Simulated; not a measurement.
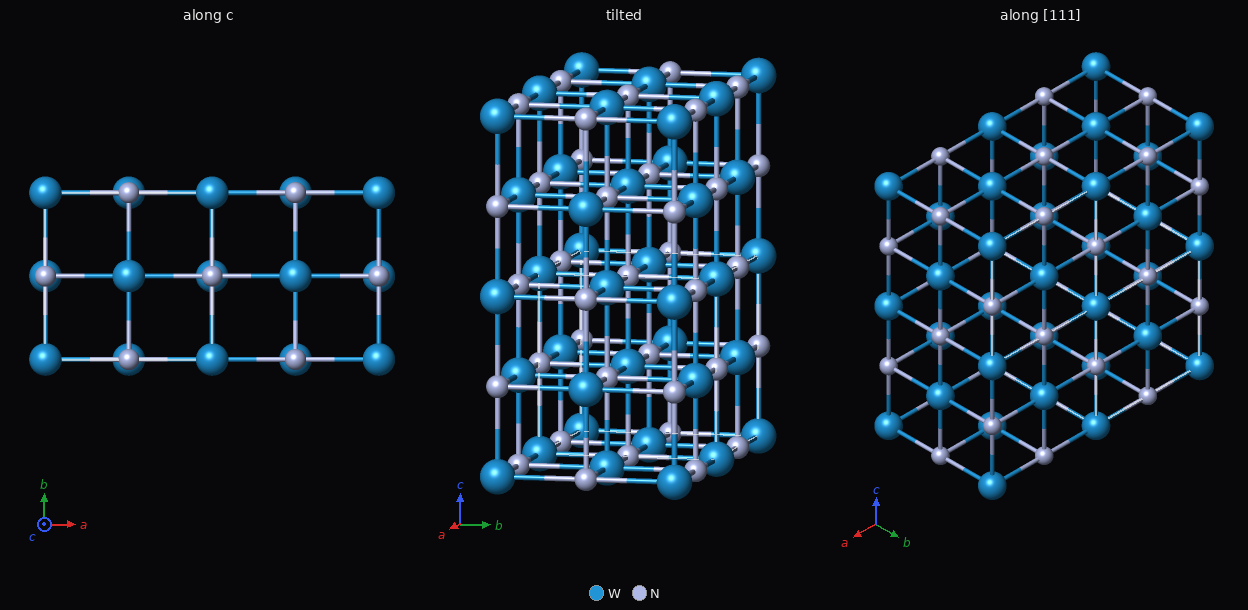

This ball-and-stick model is shown along the c axis, slightly off an axis and along [111]. The drawing covers 2×1×2 cells, and the solid lines enclose one conventional unit cell.

Give a description of the structure.

The structure is one of WN. It belongs to space group Fm-3m (No. 225) and has a face-centred cubic lattice. Prototype: rock salt (NaCl type). Atoms per cell: 8 (4 W, 4 N). About every W there are six N in an octahedral arrangement. N is coordinated by six W in an octahedral arrangement. Some metal-metal contacts may not be counted. The bonds build a three-dimensional framework.

The model was built from a structure as deposited in the Crystallography Open Database. The cell was then strained or its atoms displaced on purpose. The program was used for an electronic-structure calculation on it.

At this level of theory the cell isn't at rest (compressed, at 19 GPa), so its distances can differ from those at equilibrium, the more so the softer the solid.

Cost: the PBE single point behind this (2 atoms in its input) took 4.7 s of wall time on one thread (processor not recorded). Command: `dft run input.yaml --threads 1 --pin off --max-ram 1331MiB --backend cpu --events-out ev --progress --plain --runs-dir out`. The program was a development build.
